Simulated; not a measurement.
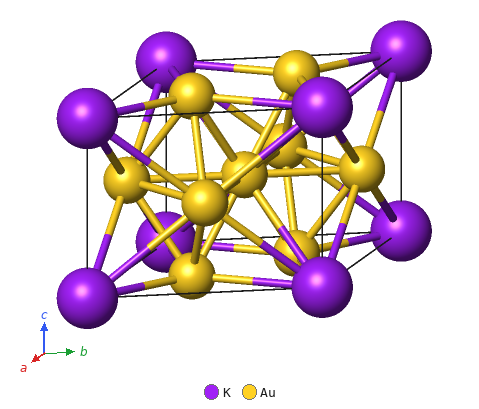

Structure drawing (ball-and-stick), viewed slightly off an axis. Atoms at the boundary of the conventional unit cell (the box) are drawn once for each face, edge or corner they touch. Cell: a = 5.82 Å, b = 5.82 Å, c = 4.52 Å, α = 90.00°, β = 90.00°, γ = 120.00°.

Provenance: a structure as deposited in the Crystallography Open Database. Earlier steps of the study may have refined or changed the cell and positions. The program was used for an electronic-structure calculation on it.

> What can be read from this drawing?

The structure is one of KAu5. It is primitive hexagonal, space group P6/mmm (No. 191). This arrangement goes by the name CaCu₅ type. Cell content 1 K, 5 Au; Z = 1. K is linked to 18 Au at about 3.4 to 3.7 Å. Au takes two kinds of site: 3g with eight Au and four K (about 2.8 to 2.9 Å to Au, 3.7 Å to K); 2c with six Au and three K (about 2.8 Å to Au, 3.4 Å to K). The bonds build a three-dimensional framework.

Method used: DFT PBE, scalar-relativistic, plane waves, PAW. It ran with E_cut = 420 eV, a 9×9×8 grid in reciprocal space, Gaussian smearing of 0.1 eV, no spin polarisation.

> Classify it as metallic or gapped, with the value.

No gap: in this calculation bands cross the Fermi level.

> List the Bader charges.

K +0.78 e; Au -0.16 e.

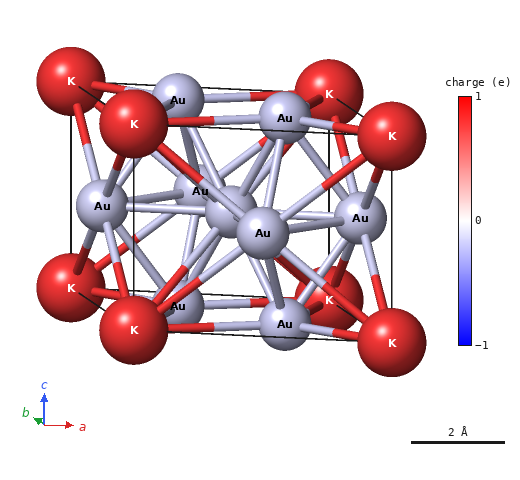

The atoms coloured by those charges. The run's cell of 6 atoms is drawn.

> Does this geometry sit at a stationary point of the energy?

Yes. All forces vanish to within 0.01 eV/Å. The pressure is 0.0 GPa, close to zero.

Run time: a run of the PBE single point behind this (6 atoms in its input) took 2.1 min of wall time on one thread of Arm Neoverse V2. The command was `dft run input.yaml --threads 1 --pin off --max-ram 2560MiB --backend cpu --events-out ev --progress --plain --runs-dir out`. The host was shared, and the program was a development build.
